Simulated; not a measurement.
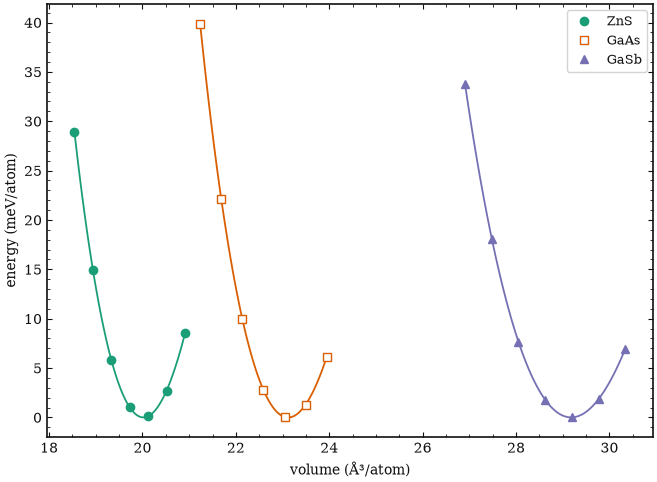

The figure shows the energy against volume, with one curve for each compound, for GaAs, GaSb and ZnS (all in space group F-43m (No. 216)).

Calculation: plane-wave DFT, no spin polarisation; energies at scaled volumes of the given cell, shape and fractions fixed, counted from the fit's minimum, third-order Birch-Murnaghan fit. Level: HSE03.

- occupations: Fermi–Dirac
- smearing width: 0.05 eV
- potentials: built-in PAW
- wave cutoff: 420 eV
- density cutoff: 1680 eV

Settings that differ: ZnS: k mesh 5×5×5; GaAs: k mesh 4×4×4; GaSb: k mesh 4×4×4.

Give the values behind the plot as a table.

ZnS:
| volume (Å³/atom) | energy (meV/atom) |
| --- | --- |
| 18.54 | 28.92 |
| 18.94 | 14.95 |
| 19.33 | 5.83 |
| 19.73 | 1.03 |
| 20.12 | 0.13 |
| 20.52 | 2.70 |
| 20.91 | 8.52 |

GaAs:
| volume (Å³/atom) | energy (meV/atom) |
| --- | --- |
| 21.23 | 39.86 |
| 21.69 | 22.15 |
| 22.14 | 10.00 |
| 22.59 | 2.74 |
| 23.04 | 0.08 |
| 23.49 | 1.31 |
| 23.95 | 6.14 |

GaSb:
| volume (Å³/atom) | energy (meV/atom) |
| --- | --- |
| 26.91 | 33.78 |
| 27.48 | 18.11 |
| 28.05 | 7.68 |
| 28.62 | 1.78 |
| 29.20 | 0.01 |
| 29.77 | 1.85 |
| 30.34 | 6.98 |

Keep in mind: coarse k mesh (GaAs, GaSb).

Cost: 3 timed runs behind this (HSE03 equation of state; inputs of 2 atoms) needed 63 s to 4.1 min of wall time each, on 2 threads of Arm Neoverse V2 or Intel Xeon at 2.5 GHz (Skylake/Cascade Lake). The hosts were shared, so the times are rough. The program was a development build.
